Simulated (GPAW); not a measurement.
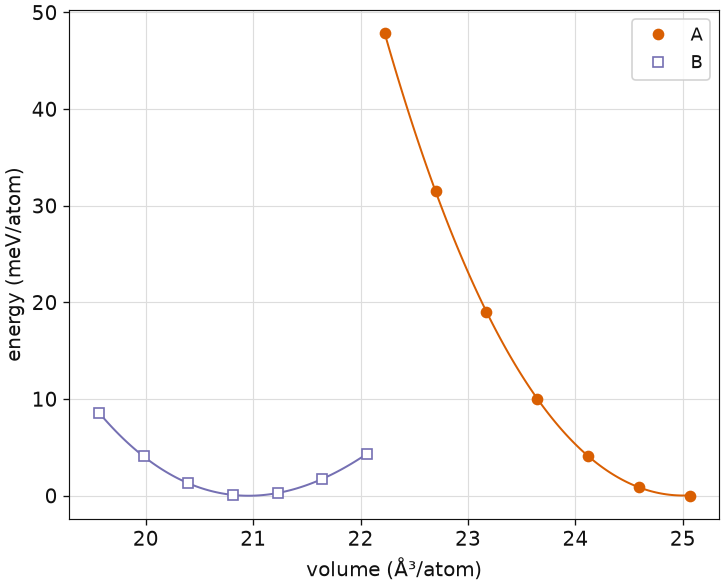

The figure compares two calculations of the energy against volume, each curve from its own zero. The first is for LiBr, space group Fm-3m (No. 225).

The cell holds 2 atoms.

Method: PAW DFT in plane waves, on a grid or in atomic orbitals, no spin polarisation; energies at scaled volumes of the given cell, shape and fractions fixed, counted from the fit's minimum, third-order Birch-Murnaghan fit (GPAW 26.7.0). Level: PBE.

- k mesh: 8×8×8
- occupations: Fermi–Dirac
- smearing width: 0.05 eV
- potentials: GPAW PAW data sets (gpaw data 1.2.1)
- wave cutoff: 800 eV
- program settings: basis pw

In the second, Li is replaced by Ag on all its sites, which gives AgBr in the same structure. The second calculation uses wave cutoff 600 eV.

Question: Which of A and B is the second calculation, and what did the change do?

Answer: A. The equilibrium volume rises from 20.96 to 25.00 Å³/atom (+19 %) and the bulk modulus rises from 26.3 to 38.6 GPa (+47 %).

For AgBr, limits of the calculation: the fit and the printed pressures may not fully agree, or the minimum may lie near the end of the range.

V0 and the bulk modulus come from third-order Birch–Murnaghan fits.

Of two timed runs behind this (PBE equation of state; inputs of 2 atoms), the shorter needed 77 s of wall time and the longer 1.8 min, on one thread of AMD EPYC 7R43 (Zen 3) or Intel Xeon Platinum 8488C (Sapphire Rapids). The hosts were shared with other jobs, which can slow a run.
